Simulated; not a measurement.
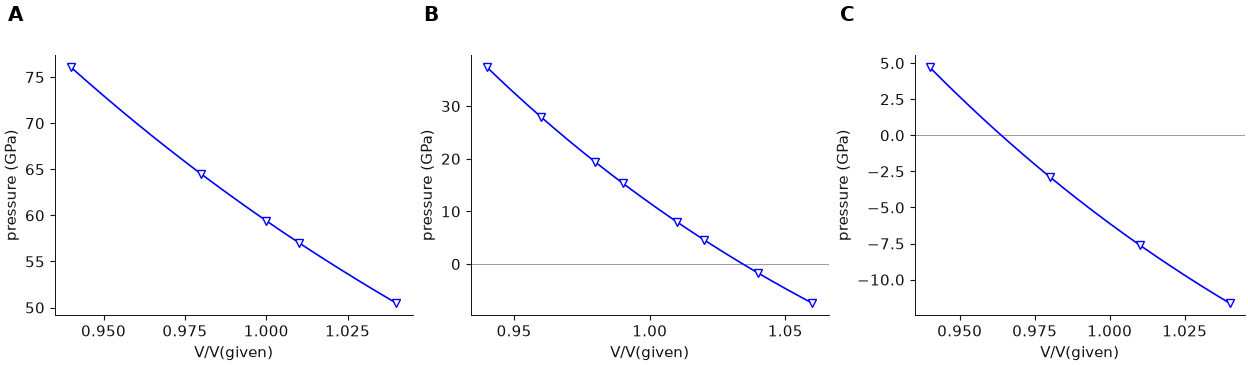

Each panel shows the pressure against V/V(given) for one of these solids: NaCl, Pm-3m (No. 221), 11.7 Å³/atom; NbC, Fm-3m (No. 225), 10.6 Å³/atom; ZrRh, Pm-3m (No. 221), 17.9 Å³/atom.

Computed with an electronic-structure code: periodic Kohn-Sham DFT of a crystal at fixed atoms, scaled to the stated factor times the given cell; pressure positive in compression, energy less spherical unpolarised free atoms. Level: PBEsol.

Match the panels to the solids.

A is NaCl (pressure from 50.5 GPa to 76.1 GPa); B is NbC (pressure from −7.4 GPa to 37.4 GPa); C is ZrRh (pressure from −11.6 GPa to 4.7 GPa).

For NaCl, limits of the calculation: PAW files made with PBE; the volumes run don't bracket the minimum of the energy, so any equilibrium value is extrapolated.

For ZrRh, limits of the calculation: PAW files made with PBE.

Timing: 17 timed runs behind this (inputs of 2 atoms) needed 1.6 to 11 s of wall time each (median 7.2 s), on one thread of Intel Xeon Platinum 8488C (Sapphire Rapids). The hosts were shared with other jobs. The program was a development build.
